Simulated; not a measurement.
A structure file:

```
CELL_PARAMETERS angstrom
3.98028 0.00000 0.00000
0.00000 3.98028 0.00000
0.00000 0.00000 3.80690
ATOMIC_POSITIONS crystal
W 0.00000 0.00000 0.00000
O 0.00000 0.00000 0.50000
O 0.00000 0.50000 0.00000
O 0.50000 0.00000 0.00000
```

Q: What crystal do these data define?

A: Its composition is WO₃. The lattice is primitive tetragonal and the space group P4/mmm (No. 123). It has 4 atoms to the cell (1 W, 3 O). The polyhedra are WO6 octahedra; they share corners. W is linked to six O in an octahedral arrangement at 1.90 to 1.99 Å. O bonds to two W in a linear arrangement at 1.90 to 1.99 Å. The bonds build a three-dimensional framework.

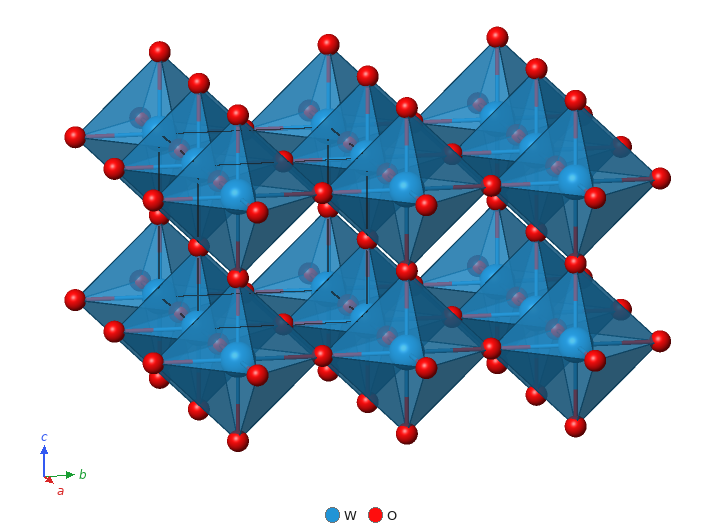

Crystal structure, polyhedral style, seen slightly off an axis. Solid lines give the conventional unit cell, repeated here 2×2×1 times. A few atoms beyond the faces are included. Colours: tungsten blue, oxygen red.

Starting structure: a structure listed in the Materials Project. The cell was then strained or its atoms displaced on purpose. A calculation with the program used it as input.

At this level of theory the cell isn't at rest (stretched, at -14 GPa), so its distances can differ from those at equilibrium, the more so the softer the solid.

Time and hardware: the run behind this (4 atoms in its input, 2 SCF iterations) took 9.7 s of wall time on one thread of Intel Xeon Platinum 8488C (Sapphire Rapids), with a peak memory of 0.47 GiB. The command was `dft run input.yaml --threads 1 --pin off --max-ram 2560MiB --backend cpu --events-out ev --progress --plain --runs-dir out`. The host was shared with other jobs. The program was a development build.
